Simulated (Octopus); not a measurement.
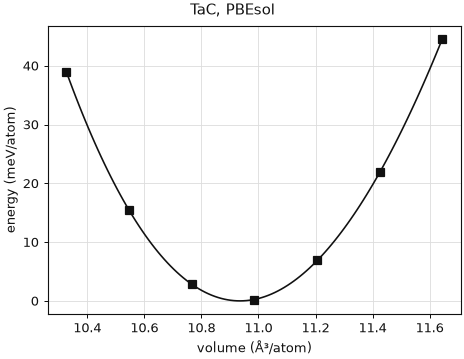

The figure shows the energy against volume for TaC, space group Fm-3m (No. 225).

Cell as given: a = 3.144 Å, b = 3.144 Å, c = 3.144 Å, α = 60.00°, β = 60.00°, γ = 60.00°; 2 atoms.

Method: DFT on a real-space grid with pseudopotentials, no spin polarisation; energies at scaled volumes of the given cell, shape and fractions fixed, counted from the fit's minimum, third-order Birch-Murnaghan fit (Octopus 16.4). Level: PBEsol.

```
         setting                 value
          k mesh              10×10×10
     occupations           Fermi–Dirac
  smearing width               0.05 eV
      potentials     pseudodojo_pbesol
program settings  grid points 24,24,24
```

This calculation gives: equilibrium volume 10.94 Å³/atom and bulk modulus 340 GPa.

Now Ta is replaced by Nb on all its sites, which gives NbC in the same structure. Predict the effect.

The equilibrium volume rises from 10.94 to 11.02 Å³/atom (+0.7 %) and the bulk modulus falls from 340 to 321 GPa (−5.6 %).

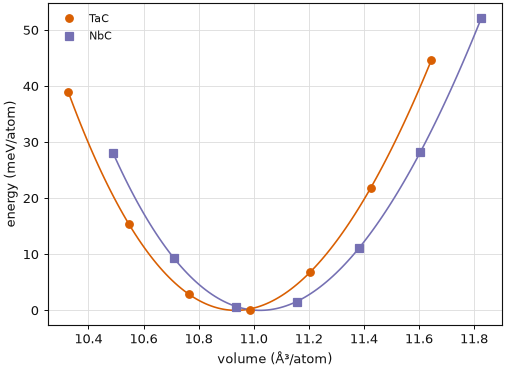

The two results together.

V0 and the bulk modulus come from third-order Birch–Murnaghan fits.

Cost: 16 timed runs behind this (PBEsol equation of state; inputs of 2 atoms) needed 2.6 to 30 min of wall time each (median 4.1 min), on one thread of Intel Xeon 6975P-C (Granite Rapids). The hosts were shared, so the times are rough.
